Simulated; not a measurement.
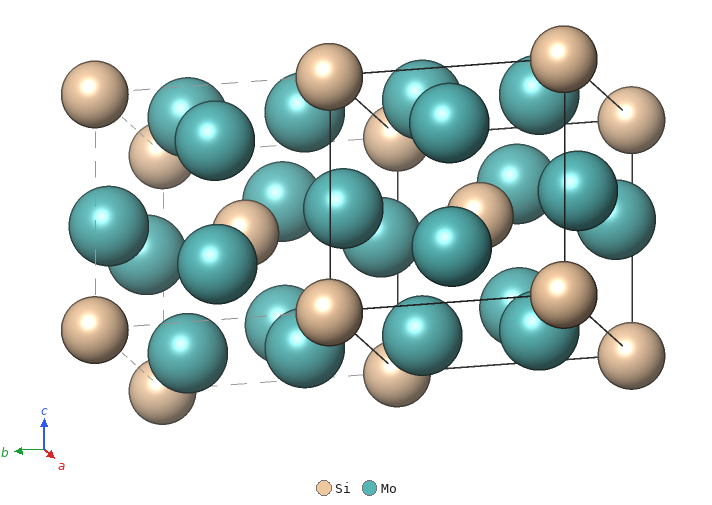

The figure gives a spheres-only picture of the atoms, viewed from a general direction. The structure is repeated 1×2×1 times; solid lines mark one simulation cell.

Input for the calculation:
```yaml
crystal:
  lattice:
    - [4.9064535175, 0.0, 0.0]
    - [0.0, 4.9064535175, 0.0]
    - [0.0, 0.0, 4.9064535175]
  atoms:
    - { symbol: Si, position: [-0.0073072821, 0.0014913784, -0.006854286] }
    - { symbol: Si, position: [0.4945119232, 0.5039746141, 0.4959473927] }
    - { symbol: Mo, position: [0.2356232164, 0.0115963015, 0.4980660339] }
    - { symbol: Mo, position: [0.49083903, 0.7483906725, 0.0049244094] }
    - { symbol: Mo, position: [0.7677487684, 0.003946096, 0.5130663166] }
    - { symbol: Mo, position: [0.5102927992, 0.2555501366, -0.004300899] }
    - { symbol: Mo, position: [-0.0150593789, 0.4872555321, 0.7566048624] }
    - { symbol: Mo, position: [0.0233509239, 0.4877952687, 0.2425461699] }
basis:
  ecutwfc: 420
kpoints:
  mp_grid: { grid: [8, 8, 8] }
hamiltonian:
  xc: pbe
scf:
  occupations: { method: gaussian, width: 0.15 }
output:
  forces: true
  stress: true
  eigenvalues: true
```
Run as:
```sh
dft run input.yaml --threads 2 --pin off --max-ram 5120MiB --backend cpu --events-out ev --progress --plain --runs-dir out
```

The calculation used DFT PBE, scalar-relativistic, plane waves, PAW, with a kinetic-energy cutoff of 420 eV, 8×8×8 k-mesh, Gaussian smearing of 0.15 eV, no spin polarisation.

Is the electronic structure metallic or gapped?

Answer. No gap: in this calculation bands cross the Fermi level.

What is the pressure at this volume?

Answer. The computed pressure is 2.6 GPa (compressed: it would expand). The stress isn't hydrostatic: its largest component is 3.7 GPa in size.

The cell started as a structure as deposited in the Crystallography Open Database. The cell was then strained or its atoms displaced on purpose. The program was used for an electronic-structure calculation on it.

At this level of theory the run's own cell isn't at rest (forces up to 2.7 eV/Å), so its distances can differ from those at equilibrium, the more so the softer the solid.

Timing: the PBE single point behind this (8 atoms in its input) needed 40 s on 2 threads of Intel Xeon Platinum 8488C (Sapphire Rapids), with a peak memory of 1.3 GiB. The host was shared, and the program was a development build.
